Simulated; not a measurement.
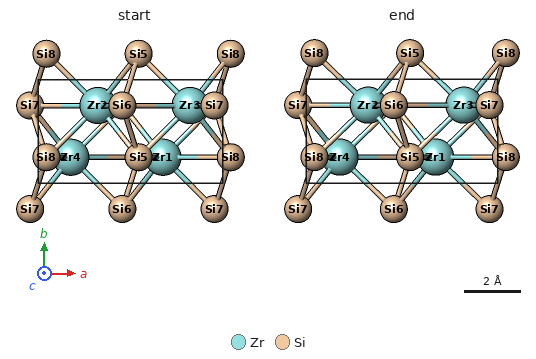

The structure of a crystal of ZrSi (a generated structure, set up in Pnma) (coarse preliminary run) before (left) and after (right) a relaxation, at one scale.

Style: ball-and-stick. Shown: the cell of the calculation, along the c axis.

Case: Ti → Zr on all its sites, cell and atoms relaxed.

The calculation used DFT PBEsol, scalar-relativistic, plane waves, PAW.

Input
```yaml
crystal:
  lattice:
    - [6.6918956057, 0.0, 0.0]
    - [0.0, 3.7572410898, 0.0]
    - [0.0, 0.0, 5.1485086282]
  atoms:
    - { symbol: Zr, position: [0.6761122806, 0.25, 0.3705866202] }
    - { symbol: Zr, position: [0.3238877194, 0.75, 0.6294133798] }
    - { symbol: Zr, position: [0.8238877194, 0.75, 0.8705866202] }
    - { symbol: Zr, position: [0.1761122806, 0.25, 0.1294133798] }
    - { symbol: Si, position: [0.5441211306, 0.25, 0.8536272411] }
    - { symbol: Si, position: [0.4558788694, 0.75, 0.1463727589] }
    - { symbol: Si, position: [0.9558788694, 0.75, 0.3536272411] }
    - { symbol: Si, position: [0.0441211306, 0.25, 0.6463727589] }
basis:
  ecutwfc: 420
kpoints:
  mp_grid: { grid: [4, 6, 4] }
hamiltonian:
  xc: pbesol
scf:
  occupations: { method: gaussian, width: 0.1 }
output:
  forces: true
  stress: true
  eigenvalues: true
relax:
  adjacent_minimum: "off"
  f_tol: 0.05
  max_steps: 60
  cell: { stress_tol: 0.5 }
```

Run as
```bash
dft run input.yaml --threads 2 --pin off --max-ram 5120MiB --backend cpu --events-out ev --progress --plain --runs-dir out
```

**Describe what moved and what it gained.**

After 3 accepted moves (4 points after the start) the energy has fallen by 48.7 meV per atom. The largest force component goes from 0.58 to 0.022 eV/Å. Pressure: 11.69 GPa at the start and 0.05 GPa at the end. At 1 point the geometry stayed and the basis and grid were re-selected for the new cell (energy shift of 0.3 meV per atom at most each time). The largest moves relative to the cell, 0.039 Å, are those of Si5, Si6, Si7 and Si8. Si8 goes roughly along [−1 0 −3]. By element the largest moves are Si 0.039 Å, Zr 0.020 Å. The drawn cell changes as follows: a 6.692 → 6.946 Å (+3.8 %), b 3.757 → 3.774 Å (+0.5 %), c 5.149 → 5.273 Å (+2.4 %); the volume changes by +6.8 %. Among the contacts that change: Zr1–Si5 2.639 → 2.726 Å, Zr1–Si6 2.652 → 2.721 Å, Zr1–Zr2 3.296 → 3.360 Å, Zr1–Zr3 3.337 → 3.401 Å. The space group stays Pnma (No. 62).

Time and hardware: the PBEsol cell relaxation behind this (8 atoms in its input) took 15 s of wall time on 2 threads of Intel Xeon 6975P-C (Granite Rapids), with a peak memory of 0.54 GiB. The host was shared, and the program was a development build.
